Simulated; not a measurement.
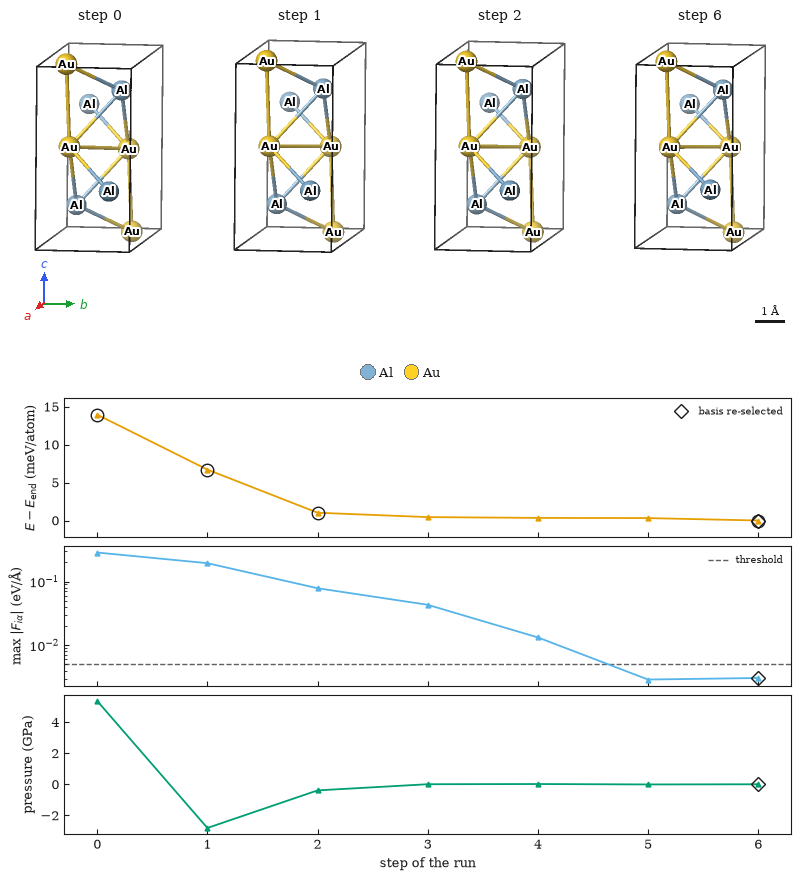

Frames of a relaxation of crystalline AlAu (set up in P2_1/m), marked on the history of the run. A ball-and-stick model of the cell of the calculation, seen slightly off an axis.

Computed with DFT PBE, scalar-relativistic, plane waves, PAW. (plane-wave cutoff 420 eV; k-point mesh 6 × 10 × 6; occupations gaussian; smearing width 0.1 eV; no spin polarisation; cell and atoms relaxed; force threshold 0.005 eV/Å; at most 80 steps)

**Describe the path.**

The largest moves relative to the cell, 0.047 Å, are those of Au atoms. Largest moves by element: Au 0.047 Å, Al 0.029 Å. The volume changes by +4.6 %, with a 6.325 → 6.416 Å (+1.4 %), b 3.329 → 3.424 Å (+2.9 %), c 6.400 → 6.410 Å (+0.2 %), β 93.1° → 91.9°. Some distances before and after: Au–Au 3.040 → 3.148 Å, Au–Au 2.891 → 2.962 Å, Au–Au 2.936 → 2.995 Å, Al–Au 2.559 → 2.616 Å. The space group stays P2_1/m (No. 11). Over 5 accepted moves (6 points after the start) the energy falls by 14.0 meV per atom. The largest force component goes from 0.28 to 0.0031 eV/Å. Pressure: 5.37 GPa at the start and 0.01 GPa at the end. The SCF was repeated once at an unchanged geometry on a basis and grid sized afresh for the cell, which shifted the energy by 0.3 meV per atom at most. Energy changes below include the shifts from bases selected anew. From step 0 to 1: Au atoms move most (0.04 Å), volume +7.5 %, energy −7.2 meV per atom. From step 1 to 2: Au atoms move most (0.02 Å), volume −2.5 %, energy −5.7 meV per atom. From step 2 to 6: Al atoms move most (0.03 Å), volume −0.2 %, energy −1.0 meV per atom.

| step | E − E(0), meV/atom | largest force component, eV/Å | pressure, GPa | volume, Å³/atom | note |
| --- | --- | --- | --- | --- | --- |
| 0 | 0.00 | 0.2846 | 5.37 | 16.818 |  |
| 1 | -7.24 | 0.1940 | -2.81 | 18.076 |  |
| 2 | -12.93 | 0.0785 | -0.39 | 17.630 |  |
| 3 | -13.51 | 0.0432 | 0.01 | 17.584 |  |
| 4 | -13.61 | 0.0133 | 0.02 | 17.590 |  |
| 5 | -13.63 | 0.0029 | 0.00 | 17.592 |  |
| 6 | -13.95 | 0.0031 | 0.01 | 17.592 | same geometry, new basis |

Cost: the PBE cell relaxation behind this (8 atoms in its input) needed 37 s of wall time on 4 threads of Intel Xeon 6975P-C (Granite Rapids), with a peak memory of 0.95 GiB. Command: `dft run input.yaml --threads 4 --pin off --max-ram 7168MiB --backend cpu --events-out ev --progress --plain --runs-dir out`. The host was shared, so the time is rough. The program was a development build.
